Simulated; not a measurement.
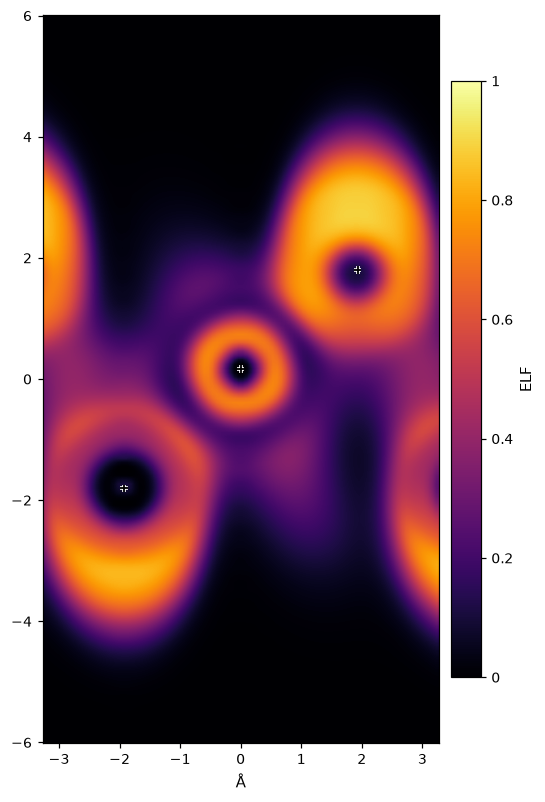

The ELF on a plane through atoms (crosses mark nuclei in the plane).

These are results of DFT, PBE, plane waves, PAW, not measurements.

Candidates:
A. LuF₃, a = 6.70 Å, b = 4.06 Å, c = 4.27 Å, α = 90.00°, β = 90.00°, γ = 90.00°. Space group C2/m; a structure from a database of computed crystals, not necessarily the ambient phase; started from the database structure prototype, which need not be the ambient phase; changed on purpose from its base cell (uniaxial x strain +5.1%).
B. TeWSe (slab), a = 3.41 Å, b = 3.29 Å, c = 30.94 Å, α = 90.00°, β = 90.00°, γ = 121.29°. Started from the 1T monolayer (Janus) prototype, which need not be the ambient phase; changed on purpose from its base cell (uniaxial y strain -5.0%); not relaxed (largest force 0.4 eV/Å).

> Which candidate gave the map?

Candidate B: TeWSe on the (110) plane of the calculation cell, a cut from vacuum to vacuum, which holds W, Se and Te. W–Se (2.54 Å): the ELF is about 0.50 at the midpoint. Te–W (2.76 Å): the ELF is about 0.50 at the midpoint.

Timing: of two timed runs behind this (PBE single point; inputs of 3 to 4 atoms), the shorter took 6.6 s of wall time and the longer 11 s, on 4 threads of Arm Neoverse V2. The hosts were shared, so the times are rough. The program was a development build.
